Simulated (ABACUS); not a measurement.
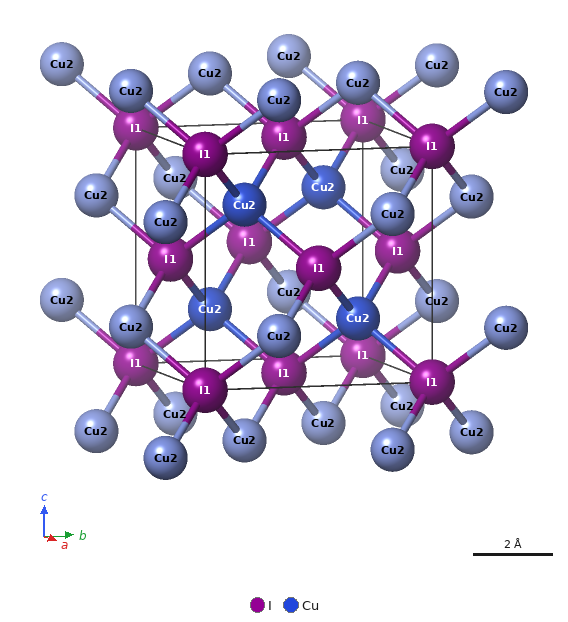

The input geometry (ball-and-stick view of the cell 4 times as large as that of the calculation, set on its symmetry axes, seen slightly off an axis; neighbours outside the cell are drawn fainter; atoms are numbered from 1 in the order of the input).

## Electronic-structure run of CuI

CuI (F-43m, 2 atoms in the cell), computed with Kohn-Sham DFT of a periodic cell, TM, SG15 ONCV 1.2 PBE, no spin polarisation (ABACUS 3.10.1).

The structure derives from an entry of the Crystallography Open Database. It belongs to a series of runs on one base structure; here: bands on the converged density.

**Log**
```
ABACUS v3.10.1

               Atomic-orbital Based Ab-initio Computation at UStc

 ------------------------------------------------------------------------------------

 READING GENERAL INFORMATION
                           global_out_dir = OUT.CuI/
                           global_in_card = INPUT
                               pseudo_dir = ./
                              orbital_dir =
                                    DSIZE = 4
                                    GSIZE = 1

 READING UNITCELL INFORMATION
                                    ntype = 2
                  lattice constant (Bohr) = 1.88973
              lattice constant (Angstrom) = 1

 READING ATOM TYPE 1
                               atom label = I
                      L=0, number of zeta = 1
                      L=1, number of zeta = 1
                      L=2, number of zeta = 1
             number of atom for this type = 1

 READING ATOM TYPE 2
                               atom label = Cu
                      L=0, number of zeta = 1
                      L=1, number of zeta = 1
                      L=2, number of zeta = 1
             number of atom for this type = 1

                        TOTAL ATOM NUMBER = 2
DIRECT COORDINATES
    atom                   x                   y                   z     mag                  vx                  vy                  vz
taud_I1            0.0000000000        0.0000000000        0.0000000000  0.0000        0.0000000000        0.0000000000        0.0000000000
taud_Cu1            0.7500000000        0.7500000000        0.7500000000  0.0000        0.0000000000        0.0000000000        0.0000000000

                          Volume (Bohr^3) = 376.01
                             Volume (A^3) = 55.7189

 Lattice vectors: (Cartesian coordinate: in unit of a_0)
                   +0             +3.0315             +3.0315
              +3.0315                  +0             +3.0315
              +3.0315             +3.0315                  +0
 Reciprocal vectors: (Cartesian coordinate: in unit of 2 pi/a_0)
            -0.164935           +0.164935           +0.164935
            +0.164935           -0.164935           +0.164935
            +0.164935           +0.164935           -0.164935
 The esolver type has been set to : ksdft_pw

                PAO radial cut off (Bohr) = 10

 Read in pseudopotential file is I_ONCV_PBE-1.2.upf
                     pseudopotential type = NC
          exchange-correlation functional = PBE
                 nonlocal core correction = 0
                        valence electrons = 17
                                     lmax = 2
                           number of zeta = 0
                     number of projectors = 6
                           L of projector = 0
                           L of projector = 0
                           L of projector = 1
                           L of projector = 1
                           L of projector = 2
                           L of projector = 2
 XC functional updated to : MGGA_X_TM+MGGA_C_TM
          exchange-correlation functional = MGGA_X_TM+MGGA_C_TM
                PAO radial cut off (Bohr) = 10

 Read in pseudopotential file is Cu_ONCV_PBE-1.2.upf
                     pseudopotential type = NC
          exchange-correlation functional = PBE
                 nonlocal core correction = 0
                        valence electrons = 19
                                     lmax = 2
                           number of zeta = 0
                     number of projectors = 6
                           L of projector = 0
                           L of projector = 0
                           L of projector = 1
                           L of projector = 1
                           L of projector = 2
                           L of projector = 2
 XC functional updated to : MGGA_X_TM+MGGA_C_TM
          exchange-correlation functional = MGGA_X_TM+MGGA_C_TM
     initial pseudo atomic orbital number = 0

 SETUP THE ELECTRONS NUMBER
             electron number of element I = 17
       total electron number of element I = 17
            electron number of element Cu = 19
      total electron number of element Cu = 19
            AUTOSET number of electrons:  = 36
                           occupied bands = 18
                                   NBANDS = 28
                                   NLOCAL = 18

%%%%%%%%%%%%%%%%%%%%%%%%%%%%%%%%%%%%%%%%%%%%%%%%%%%%%%%%%%%%%%%%%%%%%%%%%%%%%%%%%%%%%%%%%%%%%%%%%%%%%%%%%%
 Warning: the number of valence electrons in pseudopotential > 7 for I: [Kr] 4d10 5s2 5p5
 Warning: the number of valence electrons in pseudopotential > 11 for Cu: [Ar] 3d10 4s1
 Pseudopotentials with additional electrons can yield (more) accurate outcomes, but may be less efficient.
 If you're confident that your chosen pseudopotential is appropriate, you can safely ignore this warning.
%%%%%%%%%%%%%%%%%%%%%%%%%%%%%%%%%%%%%%%%%%%%%%%%%%%%%%%%%%%%%%%%%%%%%%%%%%%%%%%%%%%%%%%%%%%%%%%%%%%%%%%%%%

 SETUP THE PLANE WAVE BASIS
 energy cutoff for charge/potential (unit:Ry) = 424
            fft grid for charge/potential = [ 54, 54, 54 ]
                        fft grid division = [ 1, 1, 1 ]
        big fft grid for charge/potential = [ 54, 54, 54 ]
                                     nbxx = 157464
                                     nrxx = 157464

 SETUP PLANE WAVES FOR CHARGE/POTENTIAL
                    number of plane waves = 55369
                         number of sticks = 1915

 PARALLEL PW FOR CHARGE/POTENTIAL
     PROC   COLUMNS(POT)             PW
        1           1915          55369
 --------------- sum -------------------
        1           1915          55369
                            number of |g| = 472
                                  max |g| = 38.3025
                                  min |g| = 0

----------- Double Check Mixing Parameters Begin ------------
mixing_type: broyden
mixing_beta: 0.7
mixing_gg0: 1
mixing_gg0_min: 0.1
mixing_ndim: 8
----------- Double Check Mixing Parameters End ------------

 SETUP K-POINTS
                                    nspin = 1
                                   nkstot = 102
K-POINTS DIRECT COORDINATES
 KPOINTS    DIRECT_X    DIRECT_Y    DIRECT_Z  WEIGHT
       1  0.00000000  0.00000000  0.00000000  1.0000
       2  0.05000000  0.00000000  0.05000000  1.0000
       3  0.10000000  0.00000000  0.10000000  1.0000
       4  0.15000000  0.00000000  0.15000000  1.0000
       5  0.20000000  0.00000000  0.20000000  1.0000
       6  0.25000000  0.00000000  0.25000000  1.0000
       7  0.30000000  0.00000000  0.30000000  1.0000
       8  0.35000000  0.00000000  0.35000000  1.0000
       9  0.40000000  0.00000000  0.40000000  1.0000
      10  0.45000000  0.00000000  0.45000000  1.0000
      11  0.50000000  0.00000000  0.50000000  1.0000
      12  0.50000000  0.02500000  0.52500000  1.0000
      13  0.50000000  0.05000000  0.55000000  1.0000
      14  0.50000000  0.07500000  0.57500000  1.0000
      15  0.50000000  0.10000000  0.60000000  1.0000
      16  0.50000000  0.12500000  0.62500000  1.0000
      17  0.50000000  0.15000000  0.65000000  1.0000
      18  0.50000000  0.17500000  0.67500000  1.0000
      19  0.50000000  0.20000000  0.70000000  1.0000
      20  0.50000000  0.22500000  0.72500000  1.0000
      21  0.50000000  0.25000000  0.75000000  1.0000
      22  0.48750000  0.26250000  0.75000000  1.0000
      23  0.47500000  0.27500000  0.75000000  1.0000
      24  0.46250000  0.28750000  0.75000000  1.0000
      25  0.45000000  0.30000000  0.75000000  1.0000
      26  0.43750000  0.31250000  0.75000000  1.0000
      27  0.42500000  0.32500000  0.75000000  1.0000
      28  0.41250000  0.33750000  0.75000000  1.0000
      29  0.40000000  0.35000000  0.75000000  1.0000
      30  0.38750000  0.36250000  0.75000000  1.0000
[... 72 further k points ...]

           k-point number in this process = 26
       minimum distributed K point number = 25

[... K-POINTS CARTESIAN COORDINATES: 26 rows ...]

[... K-POINTS DIRECT COORDINATES: 26 rows ...]

 SETUP PLANE WAVES FOR WAVE FUNCTIONS
     energy cutoff for wavefunc (unit:Ry) = 106
              fft grid for wave functions = [ 54, 54, 54 ]
                    number of plane waves = 8291
                         number of sticks = 547

 PARALLEL PW FOR WAVE FUNCTIONS
     PROC   COLUMNS(POT)             PW
        1            547           8291
 --------------- sum -------------------
        1            547           8291

 SETUP NONLOCAL PSEUDOPOTENTIALS IN PLANE WAVE BASIS
 I non-local projectors:
 projector 1 L=0
 projector 2 L=0
 projector 3 L=1
 projector 4 L=1
 projector 5 L=2
 projector 6 L=2
 Cu non-local projectors:
 projector 1 L=0
 projector 2 L=0
 projector 3 L=1
 projector 4 L=1
 projector 5 L=2
 projector 6 L=2
      TOTAL NUMBER OF NONLOCAL PROJECTORS = 36

 Init Non-Local PseudoPotential table :
 Init Non-Local-Pseudopotential done.

                                     npwx = 6971

 -------------------------------------------
 NONSELF-CONSISTENT
 -------------------------------------------
                                 init_chg = file
 try to read charge from file
 Read in the charge density: OUT.CuI//CuI-CHARGE-DENSITY.restart
 try to read kinetic energy density from file
 Read in the kinetic energy density: OUT.CuI//CuI-TAU-DENSITY.restart

 PW ALGORITHM --------------- ION=   1  ELEC=   1--------------------------------

 k(1/102) Iter steps (avg)=13 threshold=1e-07

 k(2/102) Iter steps (avg)=13 threshold=1e-07

 k(3/102) Iter steps (avg)=13 threshold=1e-07
 k(4/102) Iter steps (avg)=13 threshold=1e-07

 k(5/102) Iter steps (avg)=13 threshold=1e-07

 k(6/102) Iter steps (avg)=13 threshold=1e-07
 k(7/102) Iter steps (avg)=15 threshold=1e-07
 k(8/102) Iter steps (avg)=18 threshold=1e-07
 k(9/102) Iter steps (avg)=18 threshold=1e-07
 k(10/102) Iter steps (avg)=16 threshold=1e-07
 k(11/102) Iter steps (avg)=15 threshold=1e-07
 k(12/102) Iter steps (avg)=16 threshold=1e-07
 k(13/102) Iter steps (avg)=16 threshold=1e-07
 k(14/102) Iter steps (avg)=19 threshold=1e-07
 k(15/102) Iter steps (avg)=18 threshold=1e-07
 k(16/102) Iter steps (avg)=17 threshold=1e-07
 k(17/102) Iter steps (avg)=17 threshold=1e-07
 k(18/102) Iter steps (avg)=19 threshold=1e-07
 k(19/102) Iter steps (avg)=19 threshold=1e-07
 k(20/102) Iter steps (avg)=21 threshold=1e-07
 k(21/102) Iter steps (avg)=19 threshold=1e-07
 k(22/102) Iter steps (avg)=18 threshold=1e-07
 k(23/102) Iter steps (avg)=17 threshold=1e-07
 k(24/102) Iter steps (avg)=16 threshold=1e-07
 k(25/102) Iter steps (avg)=16 threshold=1e-07
 k(26/102) Iter steps (avg)=16 threshold=1e-07
[... levels at 26 k points of this process ...]

 Density error is 0.00000000000
                          Error Threshold = 1.00000000000e-07
----------------------------------------------------------
     Energy           Rydberg                 eV
----------------------------------------------------------
 E_KohnSham     -563.2719761893      -7663.7083998949
 E_KS(sigma->0) -563.2719761773      -7663.7083997319
 E_Harris       -563.2719761893      -7663.7083998949
 E_band         -61.3867268771       -835.2092670984
 E_one_elec     -417.5917233995      -5681.6268758725
 E_Hartree      213.5810138144       2905.9187724930
 E_xc           -53.9382363776       -733.8673548069
 E_Ewald        -305.3230302027      -4154.1329413825
 E_entropy(-TS) -0.0000000240        -0.0000003260
 E_descf        0.0000000000         0.0000000000
 E_exx          0.0000000000         0.0000000000
 E_Fermi        0.7142952005         9.7184847805
----------------------------------------------------------

 charge density convergence is achieved
 final etot is -7663.7083999 eV
 EFERMI = 9.7184847805 eV

 STATE ENERGY(eV) AND OCCUPATIONS    NSPIN == 1
 1/26 kpoint (Cartesian) = 0.0000 0.0000 0.0000 (6879 pws)
       1       -102.746      0.0196078
       2       -60.2230      0.0196078
       3       -60.2230      0.0196078
       4       -60.2230      0.0196078
       5       -36.4160      0.0196078
       6       -36.4160      0.0196078
       7       -36.4160      0.0196078
       8       -36.4079      0.0196078
       9       -36.4079      0.0196078
      10       -4.93482      0.0196078
      11        5.42336      0.0196078
      12        5.42336      0.0196078
      13        5.42336      0.0196078
      14        7.21121      0.0196078
      15        7.21121      0.0196078
      16        9.03452      0.0196078
      17        9.03452      0.0196078
      18        9.03452      0.0196078
      19        10.3221    1.11973e-07
      20        14.0774    2.69732e-40
      21        14.0774    2.69732e-40
      22        14.0774    2.69732e-40
      23        17.1199    1.01042e-66
      24        18.7551    6.32859e-81
      25        18.7551    6.32859e-81
      26        19.7492        0.00000
      27        19.7492        0.00000
      28        19.7492        0.00000

 2/26 kpoint (Cartesian) = 0.0000 0.016493 0.0000 (6887 pws)
       1       -102.746      0.0196078
       2       -60.2231      0.0196078
       3       -60.2230      0.0196078
       4       -60.2230      0.0196078
       5       -36.4160      0.0196078
       6       -36.4159      0.0196078
       7       -36.4159      0.0196078
       8       -36.4079      0.0196078
       9       -36.4079      0.0196078
      10       -4.91924      0.0196078
      11        5.36812      0.0196078
      12        5.42075      0.0196078
      13        5.42075      0.0196078
      14        7.20597      0.0196078
      15        7.21339      0.0196078
      16        8.89876      0.0196078
      17        8.98181      0.0196078
      18        8.98181      0.0196078
      19        10.5410    1.40620e-09
      20        13.9257    5.60850e-39
      21        14.1713    4.12743e-41
      22        14.1713    4.12743e-41
      23        17.3338    1.40097e-68
      24        18.1787    6.42192e-76
      25        18.7816    3.72606e-81
      26        19.8266        0.00000
      27        19.8266        0.00000
      28        20.1205        0.00000

 3/26 kpoint (Cartesian) = 0.0000 0.032987 0.0000 (6927 pws)
       1       -102.746      0.0196078
       2       -60.2231      0.0196078
       3       -60.2231      0.0196078
       4       -60.2231      0.0196078
       5       -36.4160      0.0196078
       6       -36.4159      0.0196078
       7       -36.4159      0.0196078
       8       -36.4079      0.0196078
       9       -36.4079      0.0196078
      10       -4.87355      0.0196078
      11        5.21162      0.0196078
      12        5.41325      0.0196078
      13        5.41325      0.0196078
      14        7.19098      0.0196078
      15        7.21973      0.0196078
      16        8.64272      0.0196078
      17        8.83726      0.0196078
      18        8.83726      0.0196078
      19        11.0266    8.51466e-14
      20        13.5694    6.97780e-36
      21        14.4391    1.94766e-43
      22        14.4391    1.94766e-43
      23        17.2216    1.32087e-67
      24        17.9974    2.41311e-74
      25        18.8609    7.62770e-82
      26        20.0581        0.00000
      27        20.0581        0.00000
      28        20.4962        0.00000

 4/26 kpoint (Cartesian) = 0.0000 0.049480 0.0000 (6927 pws)
       1       -102.746      0.0196078
       2       -60.2231      0.0196078
       3       -60.2231      0.0196078
       4       -60.2231      0.0196078
       5       -36.4160      0.0196078
       6       -36.4158      0.0196078
       7       -36.4158      0.0196078
       8       -36.4079      0.0196078
       9       -36.4078      0.0196078
      10       -4.80089      0.0196078
      11        4.97863      0.0196078
      12        5.40173      0.0196078
      13        5.40173      0.0196078
      14        7.16839      0.0196078
      15        7.22960      0.0196078
      16        8.39577      0.0196078
      17        8.63265      0.0196078
      18        8.63265      0.0196078
      19        11.5876    1.14102e-18
      20        13.1512    2.99556e-32
      21        14.8487    5.39280e-47
      22        14.8487    5.39280e-47
      23        16.4800    3.65437e-61
      24        18.7728    4.44388e-81
      25        18.9925    5.49215e-83
      26        20.4422        0.00000
      27        20.4422        0.00000
      28        20.8194        0.00000

 5/26 kpoint (Cartesian) = 0.0000 0.065974 0.0000 (6931 pws)
       1       -102.746      0.0196078
       2       -60.2231      0.0196078
       3       -60.2231      0.0196078
       4       -60.2231      0.0196078
       5       -36.4161      0.0196078
       6       -36.4157      0.0196078
       7       -36.4157      0.0196078
       8       -36.4079      0.0196078
       9       -36.4078      0.0196078
      10       -4.70659      0.0196078
      11        4.70179      0.0196078
      12        5.38747      0.0196078
      13        5.38747      0.0196078
      14        7.14181      0.0196078
      15        7.24205      0.0196078
      16        8.17985      0.0196078
      17        8.40212      0.0196078
      18        8.40212      0.0196078
      19        12.0892    5.01640e-23
      20        12.7486    9.39706e-29
      21        15.3657    1.74362e-51
      22        15.3657    1.74362e-51
      23        15.9724    9.36266e-57
      24        19.1748    1.43146e-84
      25        19.6888    4.90954e-89
      26        20.9754        0.00000
      27        20.9754        0.00000
      28        21.1976        0.00000

 6/26 kpoint (Cartesian) = 0.0000 0.082467 0.0000 (6971 pws)
       1       -102.746      0.0196078
       2       -60.2231      0.0196078
       3       -60.2231      0.0196078
       4       -60.2231      0.0196078
       5       -36.4161      0.0196078
       6       -36.4156      0.0196078
       7       -36.4156      0.0196078
       8       -36.4080      0.0196078
       9       -36.4077      0.0196078
      10       -4.59818      0.0196078
      11        4.41321      0.0196078
      12        5.37202      0.0196078
      13        5.37202      0.0196078
      14        7.11618      0.0196078
      15        7.25585      0.0196078
      16        7.98685      0.0196078
      17        8.17327      0.0196078
      18        8.17327      0.0196078
      19        12.3480    2.83755e-25
      20        12.4365    4.83044e-26
      21        15.8475    1.13854e-55
      22        15.9623    1.14708e-56
      23        15.9623    1.14708e-56
      24        19.4048    1.43997e-86
      25        20.6536        0.00000
      26        21.6516        0.00000
      27        21.6516        0.00000
      28        21.6918        0.00000

[... levels at 20 further k points ...]

 --------------------------------------------
 !FINAL_ETOT_IS -7663.708399894897 eV
 --------------------------------------------

 Output bands in file: OUT.CuI/BANDS_1.dat
```

This output came from the following input.

**Input**
```
INPUT_PARAMETERS
suffix              CuI
calculation         nscf
basis_type          pw
pseudo_dir          ./
symmetry            -1
dft_functional      MGGA_X_TM+MGGA_C_TM
ecutwfc             106.0
pseudo_rcut         10
nspin               1
nbands              28
ks_solver           dav
smearing_method     fd
smearing_sigma      0.00367493
scf_thr             1e-08
scf_nmax            100
mixing_type         broyden
mixing_beta         0.7
mixing_tau          1
init_chg            file
pw_diag_thr         1e-07
out_band            1
kpar                4
```

**File STRU**
```
ATOMIC_SPECIES
I 126.9045 I_ONCV_PBE-1.2.upf
Cu 63.5460 Cu_ONCV_PBE-1.2.upf

LATTICE_CONSTANT
1.8897261246

LATTICE_VECTORS
0.0000000000 3.0315000000 3.0315000000
3.0315000000 0.0000000000 3.0315000000
3.0315000000 3.0315000000 0.0000000000

ATOMIC_POSITIONS
Direct

I
0.0
1
0.0000000000 0.0000000000 0.0000000000 1 1 1

Cu
0.0
1
0.7500000000 0.7500000000 0.7500000000 1 1 1
```

**File KPT**
```
K_POINTS
12
Line
0.00000000 0.00000000 0.00000000 10 // G
0.50000000 0.00000000 0.50000000 10 // X
0.50000000 0.25000000 0.75000000 10 // W
0.37500000 0.37500000 0.75000000 10 // K
0.00000000 0.00000000 0.00000000 10 // G
0.50000000 0.50000000 0.50000000 10 // L
0.62500000 0.25000000 0.62500000 10 // U
0.50000000 0.25000000 0.75000000 10 // W
0.50000000 0.50000000 0.50000000 10 // L
0.37500000 0.37500000 0.75000000 1 // K
0.62500000 0.25000000 0.62500000 10 // U
0.50000000 0.00000000 0.50000000 1 // X
```

Launch command:
```bash
OMP_NUM_THREADS=1 mpirun -np 4 abacus > log
```

**Summary**

| quantity | value |
| --- | --- |
| outcome | converged |
| space group (tolerance 0.01 Å) | F-43m (216) |
| electrons treated | 36 |
| Fermi energy of the self-consistent step | 9.707 eV |
| gap on the band path | 1.29 eV |
| hardware | 4 threads of Intel Xeon (Granite Rapids), 16 GiB of memory available, shared host |
| wall time | 1.7 min (CPU time 6.8 min) |
| peak memory | 0.84 GiB |
